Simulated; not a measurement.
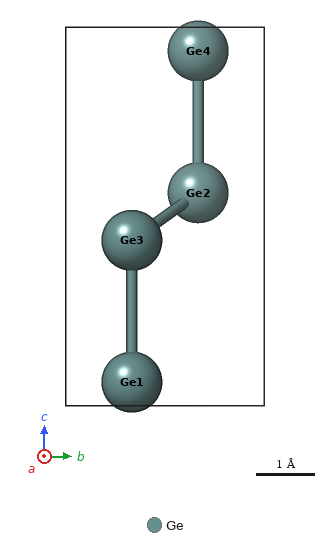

*The starting structure (ball-and-stick view of the cell of the calculation, along the a axis; atoms are numbered from 1 in the order of the input). An atom can appear more than once, as a periodic image.*

Near neighbours in the periodic cell (some may lie outside the picture): Ge has 4 Ge at 2.45 to 2.47 Å.

**Run report: Ge, geometry relaxation**

System: Ge (P6₃/mmc, 4 atoms in the cell).
Method: DFT PBEsol, scalar-relativistic, plane waves, PAW, no spin polarisation.

The structure derives from a Materials Project entry. Figures and captions count atoms from 1; the log counts them from 0 in places.

The program's output
```
Engine: dft, x86_64-unknown-linux-gnu
Pseudopotentials: kind: paw
Pseudopotential: Ge, paw, valence charge 14, recommended cutoff 420 eV (normal), Ge.paw
Functional definition: PBEsol
  exchange = pbesol_x
  correlation = pbesol_c
Crystal: 4 atoms, lattice volume = 91.333 Å³
Basis set: ecut = 420 eV, 1763 PW (Γ), exchange–correlation on 54×54×90 points (8 copies of the dense FFT grid, shifted against one another)
Bands: 34, of which v1, the nominal top of the filled ones, is band 28 counted from 1 (27 counted from 0)
Symmetry: 24 space group operations
Space group: P63/mmc (ITA 194), of the structure as read, at distance tolerance 4.5e-5 Å
k-points: 76 of 864
Non-local potential: Ge, projectors of the file, l = 0: 2, l = 1: 2, l = 2: 3, l = 3: 1
PAW form: soft (Blöchl's): semilocal exchange-correlation on the pseudo side does not see the compensation charge
PAW frozen core: Ge, regenerated for the run's functional, and the local potential with it (the file was generated under x = pbe(κ = 0.804, μ = 0.2195149727645171), c = pbe(β = 0.06672455060314922))
PAW one-centre angular grid: Ge, 590 points (default); XC on 64 Gauss nodes
Initial density: superposition of atomic densities (neutral atoms: chi_scale 0, normalization atom), corrected by the library's trained network
Initial wavefunctions: pseudopotential atomic-orbital guess
Functional: x = pbesol(κ = 0.804, μ = 0.12345679012345678), c = pbesol(β = 0.046)
SCF iter   1: F=—  HF=-17013.926161 eV  |F-HF|=—  |Δ(HF+E_count)|=         —  Δρ=2.40e-3  dr2=6.09e-3  ethr=1.77e-3  ⟨swp⟩=6.4  Hψ=9577  notcnv=0
preconditioner: auto → LDOS  [metal: Δε(μ)=0.007 eV  Ē_g=22.478 eV  σ=0.010 eV  W_gap=0.37  n_scr=22 (ndim 8)  ℏωp=29.1 eV  f_vac=0.070  D(μ)=0.74/eV (n_scr^D=2)  β→1.0]
SCF iter   2: F=—  HF=-17013.923332 eV  |F-HF|=—  |Δ(HF+E_count)|=   2.83e-3  Δρ=8.27e-4  dr2=8.38e-4  ethr=1.09e-5  ⟨swp⟩=2.9  Hψ=5898  notcnv=0  defer=109
SCF iter   3: F=—  HF=-17013.922908 eV  |F-HF|=—  |Δ(HF+E_count)|=   4.24e-4  Δρ=4.11e-4  dr2=7.84e-5  ethr=1.50e-6  ⟨swp⟩=2.0  Hψ=4950  notcnv=0  defer=109
SCF iter   4: F=—  HF=-17013.922829 eV  |F-HF|=—  |Δ(HF+E_count)|=   7.92e-5  Δρ=6.36e-5  dr2=3.32e-6  ethr=1.40e-7  ⟨swp⟩=2.0  Hψ=4604  notcnv=0  defer=109
SCF iter   5: F=—  HF=-17013.922763 eV  |F-HF|=—  |Δ(HF+E_count)|=   6.56e-5  Δρ=1.58e-5  dr2=2.02e-7  ethr=5.92e-9  ⟨swp⟩=2.2  Hψ=4458  notcnv=0  defer=109
SCF iter   6: F=-17013.922763 eV  HF=-17013.922763 eV  |F-HF|=1.30e-8  |Δ(HF+E_count)|=   1.83e-8  Δρ=3.26e-6  dr2=5.53e-9  ethr=1.79e-10  ⟨swp⟩=10.9  Hψ=15786  notcnv=0
SCF 1 converged in 6 iterations: F = -17013.922763 eV  dr2 = 5.53e-9
  greatest PAW one-centre occupation: 0.998 electrons in one spin orbital (limit 2), on the Ge atom at site 2 (counted from 0), in its partial waves of l = 2
relax step   1: F+E_penalty+E_count = -17013.92276296 eV  Δ(F+E_penalty+E_count) = +0.000e0 eV  max|allowed force component| = 2.134e-4 eV/Å  Δτ_max = 0.0000 Å  P = -0.047 GPa  Ω = 91.333 Å³  (6 SCF iters, dr2 threshold 1.00e-7 eV, accepted)
Crystal: 4 atoms, lattice volume = 91.280 Å³
Basis set: ecut = 420 eV, 1787 PW (Γ), exchange–correlation on 54×54×90 points (8 copies of the dense FFT grid, shifted against one another)
Initial density: handed on by an earlier stage of this run
Initial wavefunctions: those handed on with the density
iter 1 solved again at ethr=9.10e-9 eV; its pass at ethr=3.10e-3 eV (dr2=5.10e-6 eV) is discarded
SCF iter   1: F=—  HF=-17013.922862 eV  |F-HF|=—  |Δ(HF+E_count)|=         —  Δρ=9.27e-5  dr2=6.78e-6  ethr=9.10e-9  ⟨swp⟩=3.4  Hψ=14060  notcnv=0
preconditioner: auto → LDOS  [insulator: Δε(μ)=0.160 eV  Ē_g=22.533 eV  σ=0.010 eV  W_gap=0.57  n_scr=22 (ndim 8)  ℏωp=29.1 eV  f_vac=0.065  D(μ)=0.77/eV (n_scr^D=2)  ε∞_Penn≈2.7  β→1.0]
SCF iter   2: F=—  HF=-17013.922795 eV  |F-HF|=—  |Δ(HF+E_count)|=   6.69e-5  Δρ=3.25e-5  dr2=1.76e-6  ethr=9.10e-9  ⟨swp⟩=2.3  Hψ=4622  notcnv=0
SCF iter   3: F=—  HF=-17013.922795 eV  |F-HF|=—  |Δ(HF+E_count)|=   7.70e-7  Δρ=6.32e-6  dr2=4.44e-8  ethr=3.14e-9  ⟨swp⟩=2.0  Hψ=4572  notcnv=0
SCF iter   4: F=-17013.922795 eV  HF=-17013.922795 eV  |F-HF|=9.17e-10  |Δ(HF+E_count)|=   1.53e-8  Δρ=8.57e-7  dr2=5.70e-10  ethr=7.05e-11  ⟨swp⟩=7.3  Hψ=14401  notcnv=0
SCF 2 converged in 4 iterations: F = -17013.922795 eV  dr2 = 5.70e-10
  greatest PAW one-centre occupation: 0.998 electrons in one spin orbital (limit 2), on the Ge atom at site 3 (counted from 0), in its partial waves of l = 2
relax step   2: F+E_penalty+E_count = -17013.92279456 eV  Δ(F+E_penalty+E_count) = -3.160e-5 eV  max|allowed force component| = 4.447e-3 eV/Å  Δτ_max = 0.0008 Å  P = -0.020 GPa  Ω = 91.280 Å³  energy of the carried Pulay correction = +8.197e-6 eV  (4 SCF iters, dr2 threshold 3.95e-8 eV, accepted)
Initial wavefunctions: pseudopotential atomic-orbital guess (no wavefunctions were taken with the density)
iter 1 solved again at ethr=2.97e-7 eV; its pass at ethr=3.10e-3 eV (dr2=1.66e-4 eV) is discarded
SCF iter   1: F=—  HF=-17013.922058 eV  |F-HF|=—  |Δ(HF+E_count)|=         —  Δρ=4.01e-4  dr2=3.09e-6  ethr=2.97e-7  ⟨swp⟩=3.0  Hψ=15439  notcnv=0
preconditioner: auto → LDOS  [insulator: Δε(μ)=0.159 eV  Ē_g=22.533 eV  σ=0.010 eV  W_gap=0.54  n_scr=22 (ndim 8)  ℏωp=29.1 eV  f_vac=0.065  D(μ)=0.77/eV (n_scr^D=2)  ε∞_Penn≈2.7  β→1.0]
SCF iter   2: F=—  HF=-17013.922787 eV  |F-HF|=—  |Δ(HF+E_count)|=   7.29e-4  Δρ=6.91e-6  dr2=9.36e-8  ethr=5.51e-9  ⟨swp⟩=2.0  Hψ=3159  notcnv=0
SCF iter   3: F=—  HF=-17013.922787 eV  |F-HF|=—  |Δ(HF+E_count)|=   1.59e-8  Δρ=1.43e-6  dr2=1.91e-9  ethr=1.67e-10  ⟨swp⟩=2.0  Hψ=3193  notcnv=0
SCF iter   4: F=—  HF=-17013.922787 eV  |F-HF|=—  |Δ(HF+E_count)|=  7.93e-10  Δρ=5.74e-7  dr2=2.31e-10  ethr=3.42e-12  ⟨swp⟩=2.0  Hψ=4713  notcnv=0
SCF iter   5: F=-17013.922787 eV  HF=-17013.922787 eV  |F-HF|=7.28e-12  |Δ(HF+E_count)|=  2.33e-10  Δρ=1.17e-7  dr2=8.24e-12  ethr=1.00e-12  ⟨swp⟩=5.4  Hψ=11460  notcnv=0
SCF 3 converged in 5 iterations: F = -17013.922787 eV  dr2 = 8.24e-12
relax step   3: F+E_penalty+E_count = -17013.92278710 eV  Δ(F+E_penalty+E_count) = +7.467e-6 eV  max|allowed force component| = 4.450e-3 eV/Å  Δτ_max = 0.0000 Å  P = -0.021 GPa  Ω = 91.280 Å³  stress off target by 3.35e-2 GPa  SCF on the basis re-selected at this cell (its energy is not comparable with the rows above)  (5 SCF iters)
```

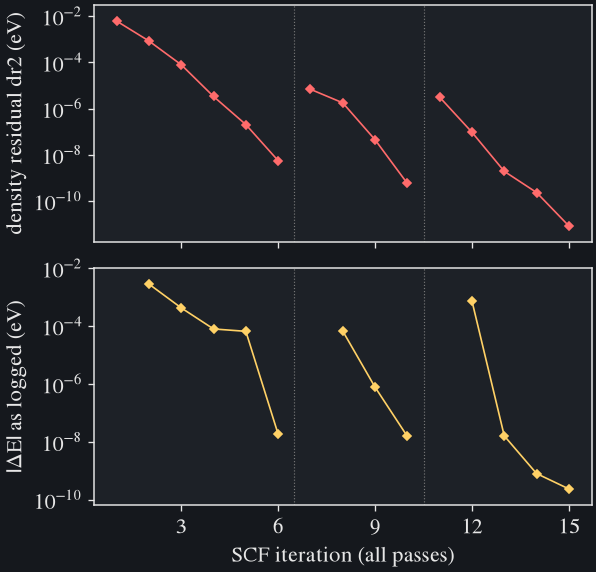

*Convergence of the self-consistent field: density residual dr2 and size of the energy change against the SCF iteration. The dotted lines part the SCF passes of the relaxation: geometry steps, rejected trials and re-solves on a re-selected basis.*

The passes take 6, 4 and 5 iterations.

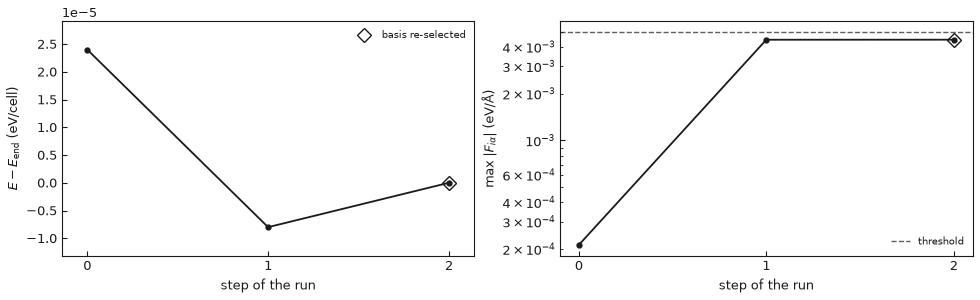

*Progress of the relaxation, step by step (the first geometry is step 0 here and step 1 in the log).*

The energy falls by next to nothing (0.0 meV per cell of the calculation) in 1 geometry step. Largest force component: 0.00021 eV/Å at the start, 0.0044 eV/Å at the end. Pressure: −0.05 GPa at the start and −0.02 GPa at the end. No atom moves by more than 0.005 Å relative to the cell. Cell: a = b 3.998 → 3.999 Å (0.0 %), c 6.599 → 6.592 Å (−0.1 %). Volume −0.1 %. The space group stays P6_3/mmc (No. 194). A last SCF at the same geometry on a re-selected plane-wave basis shifts the energy by +0.0 meV per cell of the calculation. (Atoms are counted from 1 in the order of the input.)

```
basis re-selected at this cell: Δ(F+E_penalty+E_count) = +7.467e-6 eV, ΔP = -0.000 GPa vs the last step (what re-selecting the basis moved, of the pressure what is left beyond the Pulay correction that the steps carried, after the strain that the cell walked since its last selection, with what the two solves' SCF thresholds leave and, on support functions, any second-order correction that the steps lacked; it is no measure of the basis error at this ecutwfc). This SCF's stress stands 3.35e-2 GPa from its target on what of the cell is left free (relax.cell.stress_tol is 5.00e-2 GPa) and its largest allowed force component is 4.45e-3 eV/Å (relax.f_tol is 5.00e-3 eV/Å): within both
SCF converged after 5 iterations
Free energy (F): -17013.922787 eV
Harris-Foulkes:  -17013.922787 eV  (|F-HF|=7.28e-12)
Internal energy: -17013.922749 eV  (E = F + TS)
E sigma→0 (E₀):  -17013.922768 eV
Entropy (-TS):   -0.000038 eV (-0.010 meV/atom)
Fermi energy:    8.346308 eV
--- Per-component energies (eV) ---
  E_band       = -610.248249
  E_kinetic    = 446.069340
  E_local      = -9925.891071  (includes V_loc(G=0)·N_el)
  E_nonlocal   = 1680.725662
  E_hartree    = 4350.626961
  E_xc         = -299.770826
  E_vxc        = -258.805367  (∫ρ·V_xc dr)
  E_paw        = -7916.690876  (= ΣΔE_a)
  E_vpaw       = -1253.601883  (= ΣTr[D̂ρ^β])
  E_aug_tail   = 0.001302  (compensation charges beyond the density's cutoff)
  E_ewald      = -5352.664986
  E_core_change = 3.671745  (= ΣΔE_core)
  E_smearing   = -0.000038  (= −TS)
  E_closure    = -0.000000  (closes the sum)
  Σ components = -17013.922787   (vs F -17013.922787, Δ=0.00e0)
--- Forces (eV/Å), atoms counted from 1 ---
  atom   1  Ge    -0.00000000     0.00000000     0.00444974
  atom   2  Ge     0.00000000    -0.00000000     0.00444974
  atom   3  Ge     0.00000000     0.00000000    -0.00444974
  atom   4  Ge     0.00000000    -0.00000000    -0.00444974
  max |Σ_I F_I| component: 1.16e-17 eV/Å
--- Stress (GPa, compression-positive) ---
       -0.033529       0.000000       0.000000
       -0.000000      -0.033529       0.000000
        0.000000       0.000000       0.005122
  P = ⅓ Tr σ = -0.0206 GPa (-0.206 kbar)
--- Band table (eV; the first three rows and the last of 76) ---
  k-point 0: bands = ["-16.5027", "-16.5027", "-16.4652", "-16.4646", "-16.4646", "-16.4512", "-16.4392", "-16.4392", "-16.3869", "-16.3869", "-16.2628", "-16.2628", "-16.2494", "-16.2325", "-16.2297", "-16.2297", "-16.2113", "-16.2113", "-16.1819", "-16.1819", "-4.4116", "-2.3579", "0.7534", "6.8965", "6.8965", "8.2284", "8.2372", "8.3456", "8.5045", "8.5045", "10.6190", "10.6190", "11.1185", "12.9138"]
  k-point 1: bands = ["-16.5008", "-16.5008", "-16.4690", "-16.4690", "-16.4640", "-16.4518", "-16.4344", "-16.4344", "-16.3904", "-16.3904", "-16.2602", "-16.2602", "-16.2486", "-16.2340", "-16.2319", "-16.2319", "-16.2088", "-16.2088", "-16.1836", "-16.1836", "-4.3277", "-2.6255", "1.1904", "6.6891", "6.9704", "6.9704", "8.3188", "8.3258", "8.3258", "9.5252", "10.7972", "10.7972", "11.2012", "12.7182"]
  k-point 2: bands = ["-16.4954", "-16.4954", "-16.4779", "-16.4779", "-16.4607", "-16.4537", "-16.4240", "-16.4240", "-16.3997", "-16.3997", "-16.2534", "-16.2534", "-16.2462", "-16.2377", "-16.2375", "-16.2375", "-16.2027", "-16.2027", "-16.1884", "-16.1884", "-4.0792", "-3.1600", "2.2280", "5.0824", "7.1863", "7.1863", "7.9353", "7.9353", "8.5860", "9.4991", "11.2111", "11.2111", "12.2586", "12.2586"]
  k-point 75: bands = ["-16.5189", "-16.5189", "-16.4956", "-16.4956", "-16.4297", "-16.4297", "-16.3652", "-16.3652", "-16.3415", "-16.3415", "-16.3245", "-16.3245", "-16.2887", "-16.2887", "-16.2579", "-16.2579", "-16.1842", "-16.1842", "-16.1591", "-16.1591", "-1.3023", "-1.3023", "0.2104", "0.2104", "4.0728", "4.0728", "6.3678", "6.3678", "9.5905", "9.5905", "12.4406", "12.4406", "14.1285", "14.1285"]
--- Relaxed structure (2 steps of the walk, 2 accepted, 1 SCFs on fresh bases) ---
  F+E_penalty+E_count = -17013.92278710 eV   max|allowed force component| = 4.450e-3 eV/Å   (the final SCF, on the basis selected at the relaxed cell)
  cell:  # Å, volume = 91.2802 Å³
    - [3.998640960234337, 2.8875122913830696e-11, 0.0]
    - [-1.9993204801421751, 3.4629246521615, 0.0]
    - [0.0, 0.0, 6.592060899228902]
  atoms:
    - { symbol: Ge, position: [0.6666666666666665, 0.33333333333333326, 0.06277796798851425] }
    - { symbol: Ge, position: [0.33333333333333326, 0.6666666666666664, 0.5627779679885141] }
    - { symbol: Ge, position: [0.6666666666666665, 0.33333333333333326, 0.43722203201148563] }
    - { symbol: Ge, position: [0.33333333333333326, 0.6666666666666664, 0.9372220320114855] }
```

Trajectory as extended XYZ (Å, eV, eV/Å), 3 frames, from step=1 to step=3
```
4
Lattice="3.9976 0.0000 0.0000 -1.9988 3.4620 0.0000 0.0000 0.0000 6.5994" Properties=species:S:1:pos:R:3:forces:R:3 step=1 energy=-17013.92276 pressure_GPa=-0.05
Ge    1.9988    1.1540    0.4151    0.0000   0.0000   0.0002
Ge    0.0000    2.3080    3.7148    0.0000   0.0000   0.0002
Ge    1.9988    1.1540    2.8846    0.0000   0.0000  -0.0002
Ge    0.0000    2.3080    6.1843    0.0000   0.0000  -0.0002
4
Lattice="3.9986 0.0000 0.0000 -1.9993 3.4629 0.0000 0.0000 0.0000 6.5921" Properties=species:S:1:pos:R:3:forces:R:3 step=2 energy=-17013.92279 pressure_GPa=-0.02
Ge    1.9993    1.1543    0.4138    0.0000   0.0000   0.0044
Ge    0.0000    2.3086    3.7099    0.0000   0.0000   0.0044
Ge    1.9993    1.1543    2.8822    0.0000   0.0000  -0.0044
Ge    0.0000    2.3086    6.1782    0.0000   0.0000  -0.0044
4
Lattice="3.9986 0.0000 0.0000 -1.9993 3.4629 0.0000 0.0000 0.0000 6.5921" Properties=species:S:1:pos:R:3:forces:R:3 step=3 energy=-17013.92279 pressure_GPa=-0.02
Ge    1.9993    1.1543    0.4138    0.0000   0.0000   0.0044
Ge    0.0000    2.3086    3.7099    0.0000   0.0000   0.0044
Ge    1.9993    1.1543    2.8822    0.0000   0.0000  -0.0044
Ge    0.0000    2.3086    6.1782    0.0000   0.0000  -0.0044
```

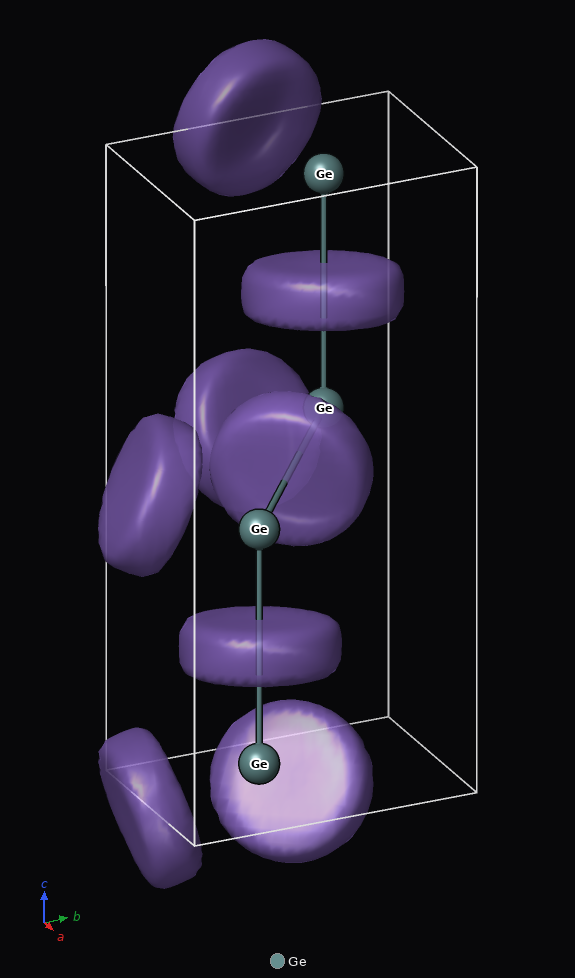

*Isosurface of the ELF at 0.55 (purple), seen slightly off an axis. Only the valence region is drawn (cores and ρ < 0.01 e/Å³ removed). Sticks mark near contacts. The outline is the cell set on symmetry axes.*

Along the contacts the grid gives the following. The plotted fields are those of the smooth pseudo-waves, so they aren't physical inside the PAW spheres.

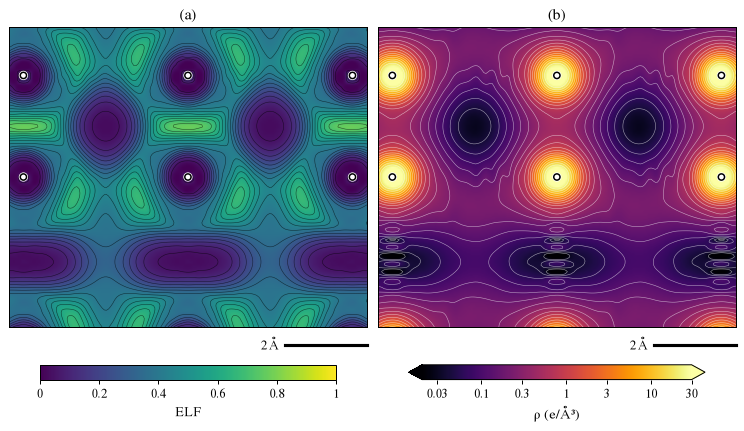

*(a) electron localisation function; (b) valence pseudo-density on the (010) plane of the conventional cell. Circles mark the nuclei in the plane (Ge).*

The density dies away to nearly zero in the voids.

This output came from the following input.

The input
```yaml
crystal:
  lattice:
    - [3.9975858431, 0.0, 0.0]
    - [-1.9987929216, 3.462010894, 0.0]
    - [0.0, 0.0, 6.59937795]
  atoms:
    - { symbol: Ge, position: [0.66666667, 0.33333333, 0.06290125] }
    - { symbol: Ge, position: [0.33333333, 0.66666667, 0.56290125] }
    - { symbol: Ge, position: [0.66666667, 0.33333333, 0.43709875] }
    - { symbol: Ge, position: [0.33333333, 0.66666667, 0.93709875] }
basis:
  ecutwfc: 420
kpoints:
  mp_grid: { grid: [12, 12, 6] }
hamiltonian:
  xc: pbesol
scf:
  occupations: { method: gaussian, width: 0.01 }
output:
  forces: true
  stress: true
  eigenvalues: true
  write_density: true
  write_potential: true
  elf: true
  volumetric_format: npy
relax:
  adjacent_minimum: "off"
  f_tol: 0.005
  max_steps: 80
  cell: { stress_tol: 0.05 }
```

Command:
```bash
dft run input.yaml --threads 2 --pin off --max-ram 5120MiB --backend cpu --events-out ev --progress --plain --runs-dir out
```

Key numbers

```csv
quantity,value
outcome,converged
space group (tolerance 0.01 Å),P6₃/mmc (194)
electrons treated,56
free energy,−17013.9228 eV
Fermi energy,8.346 eV
gap on the k-point mesh,none (metallic)
pressure,−0.02 GPa
final volume,91.28 Å³
largest force (length of the vector) at the end,0.004 eV/Å
final cell,"a = 3.999 Å, b = 3.999 Å, c = 6.592 Å, α = 90.00°, β = 90.00°, γ = 120.00°"
hardware,"2 threads of Intel Xeon @ 2.50GHz (Skylake/Cascade Lake), 32 GiB of memory available, shared host"
wall time,18 s (CPU time 36 s)
peak memory,0.55 GiB
```
